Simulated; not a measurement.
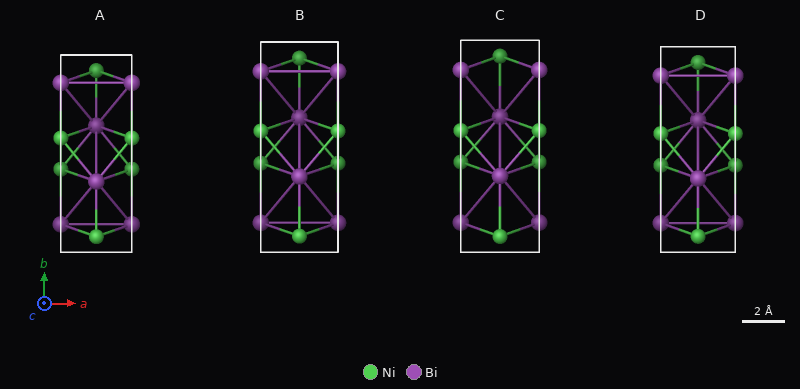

4 geometries from one relaxation of crystalline NiBi (set up in Cmcm) (coarse preliminary run), in shuffled order. Style: ball-and-stick. Shown: the conventional cell (2 times the calculation's cell), along the c axis. Lengths and directions refer to the drawn axes.

These are results of an electronic-structure code, DFT PBE, scalar-relativistic, plane waves, PAW, not measurements. Set-up: plane-wave cutoff 420 eV; k-point mesh 6 × 6 × 6; occupations gaussian; smearing width 0.1 eV; no spin polarisation; cell and atoms relaxed; force threshold 0.05 eV/Å; at most 70 steps.

Question: Order the frames from highest to lowest energy.

Answer: A, D, B, C. They are steps 0, 1, 2, 7, at +449 meV per atom, +96.9 meV per atom, +15.1 meV per atom relative to the last. After 5 accepted moves (7 points after the start) the energy has fallen by 449 meV per atom. Largest force component: 0.42 eV/Å at the start, 0.012 eV/Å at the end. The pressure goes from 42.87 to 0.09 GPa. At 2 points the geometry stayed and the basis and grid were re-selected for the new cell (energy shift of 5.8 meV per atom at most each time). The largest moves relative to the cell, 0.047 Å, are those of Ni atoms. By element the largest moves are Ni 0.047 Å, Bi 0.016 Å. The drawn cell changes as follows: a 3.387 → 3.737 Å (+10.3 %), b 9.408 → 10.106 Å (+7.4 %), c 3.759 → 4.083 Å (+8.6 %); the volume changes by +28.7 %. Some distances before and after: Bi–Bi 3.387 → 3.737 Å, Bi–Bi 3.252 → 3.552 Å, Bi–Ni 2.632 → 2.891 Å, Bi–Ni 2.598 → 2.846 Å. The space group stays Cmcm (No. 63). The run took 32 s on 2 threads of Arm Neoverse V2, on a shared host, peak memory 0.46 GiB.
